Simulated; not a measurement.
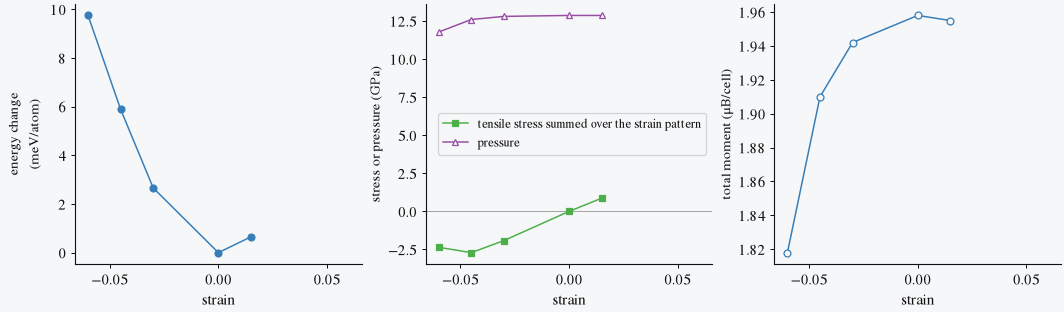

The picture above shows the energy change, tensile stress summed over the strain pattern, pressure and total moment against strain for O, space group R-3m (No. 166).

The given structure:
```yaml
crystal:
  lattice:
    - [1.42335, 0.82177, 3.40830]
    - [-1.42335, 0.82177, 3.40830]
    - [0.00000, -1.64354, 3.40830]
  atoms:
    - { symbol: O, position: [0.05770, 0.05770, 0.05770] }
    - { symbol: O, position: [0.94230, 0.94230, 0.94230] }
```

Method: homogeneous strain of a crystal along one Voigt pattern with engineering shear, fractional coordinates fixed, by plane-wave density functional theory with PAW datasets, free energies less that of the undisturbed cell, pressure positive in compression; scalar-relativistic. Level: PBEsol, collinear spin.

wave cutoff 420 eV; k mesh 18×18×18; occupations Gaussian; smearing width 0.15 eV; k shift (0, 0, 0) (mesh steps); start as given; strain pattern (1, -1, 0, 0, 0, 0) (xx yy zz yz xz xy with engineering shear).

The points at strain 0.045 and 0.060 are left out of the plot. What values does the calculation give there?

```json
{"strain": "0.045", "energy change (meV/atom)": "5.24", "tensile stress summed over the strain pattern (GPa)": "2.264", "pressure (GPa)": "12.867", "total moment (μB/cell)": "1.937"}
{"strain": "0.060", "energy change (meV/atom)": "8.97", "tensile stress summed over the strain pattern (GPa)": "2.768", "pressure (GPa)": "12.850", "total moment (μB/cell)": "1.920"}
```

Limits of the calculation: reference crystal is not relaxed; state may not be the lowest.

Time and hardware: 7 of the runs behind this (PBEsol single point; inputs of 2 atoms) needed 40 s to 2.4 min of wall time each (median 2.1 min), on one thread of Arm Neoverse V1. Launch command: `dft run input.yaml --threads 1 --pin off --max-ram 2560MiB --backend cpu --events-out ev --progress --plain --runs-dir out`. The hosts were shared, so the times are rough. The program was a development build.
